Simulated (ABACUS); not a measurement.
# Electronic-structure run, with input and output: FeO (part 1 of 2)

- system: FeO (Fm-3m, 2 atoms in the cell)
- method: Kohn-Sham DFT of a periodic cell, r2SCAN, SG15 ONCV 1.2 PBE, spin-polarised (ABACUS 3.10.1)

The structure derives from an entry of the Crystallography Open Database. It belongs to a series of runs on one base structure; here: bands on the converged density.

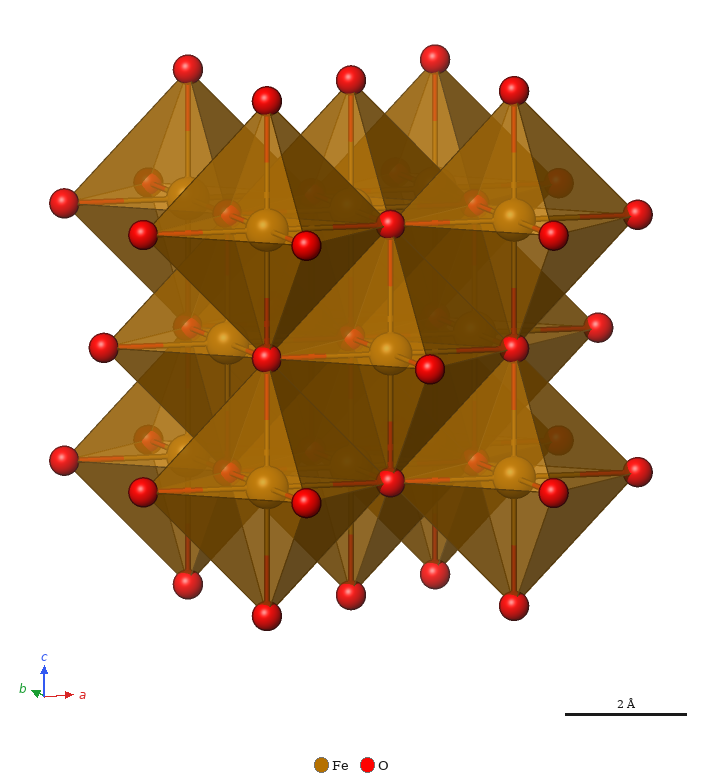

Figure 1. The structure as given in the input (polyhedral view of the cell 4 times as large as that of the calculation, set on its symmetry axes, seen slightly off an axis; polyhedra are completed across the faces of the cell). An atom can appear more than once, as a periodic image.

## Input file
```
INPUT_PARAMETERS
suffix              FeO
calculation         nscf
basis_type          pw
pseudo_dir          ./
symmetry            -1
dft_functional      MGGA_X_R2SCAN+MGGA_C_R2SCAN
ecutwfc             104.0
pseudo_rcut         7
nspin               2
nbands              23
ks_solver           dav
smearing_method     fd
smearing_sigma      0.00367493
scf_thr             1e-08
scf_nmax            100
mixing_type         broyden
mixing_beta         0.4
mixing_tau          1
init_chg            file
pw_diag_thr         1e-07
out_band            1
kpar                4
```

## File STRU
```
ATOMIC_SPECIES
Fe 55.8450 Fe_ONCV_PBE-1.2.upf
O 15.9990 O_ONCV_PBE-1.2.upf

LATTICE_CONSTANT
1.8897261246

LATTICE_VECTORS
0.0000000000 2.1554000000 2.1554000000
2.1554000000 0.0000000000 2.1554000000
2.1554000000 2.1554000000 0.0000000000

ATOMIC_POSITIONS
Direct

Fe
0.0
1
0.0000000000 0.0000000000 0.0000000000 1 1 1 mag 3

O
0.0
1
0.5000000000 0.5000000000 0.5000000000 1 1 1 mag 0
```

## File KPT
```
K_POINTS
12
Line
0.00000000 0.00000000 0.00000000 10 // G
0.50000000 0.00000000 0.50000000 10 // X
0.50000000 0.25000000 0.75000000 10 // W
0.37500000 0.37500000 0.75000000 10 // K
0.00000000 0.00000000 0.00000000 10 // G
0.50000000 0.50000000 0.50000000 10 // L
0.62500000 0.25000000 0.62500000 10 // U
0.50000000 0.25000000 0.75000000 10 // W
0.50000000 0.50000000 0.50000000 10 // L
0.37500000 0.37500000 0.75000000 1 // K
0.62500000 0.25000000 0.62500000 10 // U
0.50000000 0.00000000 0.50000000 1 // X
```

Run on 4 threads of AMD EPYC (Zen 5), 32 GiB of memory available, shared host.

Launch command:
```bash
OMP_NUM_THREADS=1 mpirun -np 4 abacus > log
```

## The program's output
```
ABACUS v3.10.1

               Atomic-orbital Based Ab-initio Computation at UStc

 ------------------------------------------------------------------------------------

 READING GENERAL INFORMATION
                           global_out_dir = OUT.FeO/
                           global_in_card = INPUT
                               pseudo_dir = ./
                              orbital_dir =
                                    DSIZE = 4
                                    GSIZE = 1

 READING UNITCELL INFORMATION
                                    ntype = 2
                  lattice constant (Bohr) = 1.88973
              lattice constant (Angstrom) = 1

 READING ATOM TYPE 1
                               atom label = Fe
                      L=0, number of zeta = 1
                      L=1, number of zeta = 1
                      L=2, number of zeta = 1
             number of atom for this type = 1
               magnetization of element 1 = 3

 READING ATOM TYPE 2
                               atom label = O
                      L=0, number of zeta = 1
                      L=1, number of zeta = 1
                      L=2, number of zeta = 1
             number of atom for this type = 1
               magnetization of element 2 = 0

                        TOTAL ATOM NUMBER = 2
DIRECT COORDINATES
    atom                   x                   y                   z     mag                  vx                  vy                  vz
taud_Fe1            0.0000000000        0.0000000000        0.0000000000  3.0000        0.0000000000        0.0000000000        0.0000000000
taud_O1            0.5000000000        0.5000000000        0.5000000000  0.0000        0.0000000000        0.0000000000        0.0000000000

                          Volume (Bohr^3) = 135.148
                             Volume (A^3) = 20.0269

 Lattice vectors: (Cartesian coordinate: in unit of a_0)
                   +0             +2.1554             +2.1554
              +2.1554                  +0             +2.1554
              +2.1554             +2.1554                  +0
 Reciprocal vectors: (Cartesian coordinate: in unit of 2 pi/a_0)
            -0.231976           +0.231976           +0.231976
            +0.231976           -0.231976           +0.231976
            +0.231976           +0.231976           -0.231976
 The esolver type has been set to : ksdft_pw

                PAO radial cut off (Bohr) = 7

 Read in pseudopotential file is Fe_ONCV_PBE-1.2.upf
                     pseudopotential type = NC
          exchange-correlation functional = PBE
                 nonlocal core correction = 0
                        valence electrons = 16
                                     lmax = 2
                           number of zeta = 0
                     number of projectors = 6
                           L of projector = 0
                           L of projector = 0
                           L of projector = 1
                           L of projector = 1
                           L of projector = 2
                           L of projector = 2
 XC functional updated to : MGGA_X_R2SCAN+MGGA_C_R2SCAN
          exchange-correlation functional = MGGA_X_R2SCAN+MGGA_C_R2SCAN
                PAO radial cut off (Bohr) = 7

 Read in pseudopotential file is O_ONCV_PBE-1.2.upf
                     pseudopotential type = NC
          exchange-correlation functional = PBE
                 nonlocal core correction = 0
                        valence electrons = 6
                                     lmax = 1
                           number of zeta = 0
                     number of projectors = 4
                           L of projector = 0
                           L of projector = 0
                           L of projector = 1
                           L of projector = 1
 XC functional updated to : MGGA_X_R2SCAN+MGGA_C_R2SCAN
          exchange-correlation functional = MGGA_X_R2SCAN+MGGA_C_R2SCAN
     initial pseudo atomic orbital number = 0
 The readin total magnetization is 3

 SETUP THE ELECTRONS NUMBER
            electron number of element Fe = 16
      total electron number of element Fe = 16
             electron number of element O = 6
       total electron number of element O = 6
            AUTOSET number of electrons:  = 22
                           occupied bands = 11
                                   NBANDS = 23
                                   NLOCAL = 18

%%%%%%%%%%%%%%%%%%%%%%%%%%%%%%%%%%%%%%%%%%%%%%%%%%%%%%%%%%%%%%%%%%%%%%%%%%%%%%%%%%%%%%%%%%%%%%%%%%%%%%%%%%
 Warning: the number of valence electrons in pseudopotential > 8 for Fe: [Ar] 3d6 4s2
 Pseudopotentials with additional electrons can yield (more) accurate outcomes, but may be less efficient.
 If you're confident that your chosen pseudopotential is appropriate, you can safely ignore this warning.
%%%%%%%%%%%%%%%%%%%%%%%%%%%%%%%%%%%%%%%%%%%%%%%%%%%%%%%%%%%%%%%%%%%%%%%%%%%%%%%%%%%%%%%%%%%%%%%%%%%%%%%%%%

 SETUP THE PLANE WAVE BASIS
 energy cutoff for charge/potential (unit:Ry) = 416
            fft grid for charge/potential = [ 40, 40, 40 ]
                        fft grid division = [ 1, 1, 1 ]
        big fft grid for charge/potential = [ 40, 40, 40 ]
                                     nbxx = 64000
                                     nrxx = 64000

 SETUP PLANE WAVES FOR CHARGE/POTENTIAL
                    number of plane waves = 19579
                         number of sticks = 955

 PARALLEL PW FOR CHARGE/POTENTIAL
     PROC   COLUMNS(POT)             PW
        1            955          19579
 --------------- sum -------------------
        1            955          19579
                            number of |g| = 236
                                  max |g| = 37.615
                                  min |g| = 0

----------- Double Check Mixing Parameters Begin ------------
mixing_type: broyden
mixing_beta: 0.4
mixing_gg0: 1
mixing_gg0_min: 0.1
mixing_beta_mag: 1.6
mixing_gg0_mag: 0
mixing_ndim: 8
----------- Double Check Mixing Parameters End ------------

 SETUP K-POINTS
                                    nspin = 2
                                   nkstot = 102
K-POINTS DIRECT COORDINATES
 KPOINTS    DIRECT_X    DIRECT_Y    DIRECT_Z  WEIGHT
       1  0.00000000  0.00000000  0.00000000  1.0000
       2  0.05000000  0.00000000  0.05000000  1.0000
       3  0.10000000  0.00000000  0.10000000  1.0000
       4  0.15000000  0.00000000  0.15000000  1.0000
       5  0.20000000  0.00000000  0.20000000  1.0000
       6  0.25000000  0.00000000  0.25000000  1.0000
       7  0.30000000  0.00000000  0.30000000  1.0000
       8  0.35000000  0.00000000  0.35000000  1.0000
       9  0.40000000  0.00000000  0.40000000  1.0000
      10  0.45000000  0.00000000  0.45000000  1.0000
      11  0.50000000  0.00000000  0.50000000  1.0000
      12  0.50000000  0.02500000  0.52500000  1.0000
      13  0.50000000  0.05000000  0.55000000  1.0000
      14  0.50000000  0.07500000  0.57500000  1.0000
      15  0.50000000  0.10000000  0.60000000  1.0000
      16  0.50000000  0.12500000  0.62500000  1.0000
      17  0.50000000  0.15000000  0.65000000  1.0000
      18  0.50000000  0.17500000  0.67500000  1.0000
      19  0.50000000  0.20000000  0.70000000  1.0000
      20  0.50000000  0.22500000  0.72500000  1.0000
      21  0.50000000  0.25000000  0.75000000  1.0000
      22  0.48750000  0.26250000  0.75000000  1.0000
      23  0.47500000  0.27500000  0.75000000  1.0000
      24  0.46250000  0.28750000  0.75000000  1.0000
      25  0.45000000  0.30000000  0.75000000  1.0000
      26  0.43750000  0.31250000  0.75000000  1.0000
      27  0.42500000  0.32500000  0.75000000  1.0000
      28  0.41250000  0.33750000  0.75000000  1.0000
      29  0.40000000  0.35000000  0.75000000  1.0000
      30  0.38750000  0.36250000  0.75000000  1.0000
[... 72 further k points ...]

           k-point number in this process = 26
       minimum distributed K point number = 25
                             nks(nspin=2) = 52
                          nkstot(nspin=2) = 204

[... K-POINTS CARTESIAN COORDINATES: 52 rows ...]

[... K-POINTS DIRECT COORDINATES: 52 rows ...]

 SETUP PLANE WAVES FOR WAVE FUNCTIONS
     energy cutoff for wavefunc (unit:Ry) = 104
              fft grid for wave functions = [ 40, 40, 40 ]
                    number of plane waves = 3119
                         number of sticks = 283

 PARALLEL PW FOR WAVE FUNCTIONS
     PROC   COLUMNS(POT)             PW
        1            283           3119
 --------------- sum -------------------
        1            283           3119

 SETUP NONLOCAL PSEUDOPOTENTIALS IN PLANE WAVE BASIS
 Fe non-local projectors:
 projector 1 L=0
 projector 2 L=0
 projector 3 L=1
 projector 4 L=1
 projector 5 L=2
 projector 6 L=2
 O non-local projectors:
 projector 1 L=0
 projector 2 L=0
 projector 3 L=1
 projector 4 L=1
      TOTAL NUMBER OF NONLOCAL PROJECTORS = 26

 Init Non-Local PseudoPotential table :
 Init Non-Local-Pseudopotential done.

                                     npwx = 2450

 -------------------------------------------
 NONSELF-CONSISTENT
 -------------------------------------------
                                 init_chg = file
 try to read charge from file
 Read in the charge density: OUT.FeO//FeO-CHARGE-DENSITY.restart
 try to read kinetic energy density from file
 Read in the kinetic energy density: OUT.FeO//FeO-TAU-DENSITY.restart
```
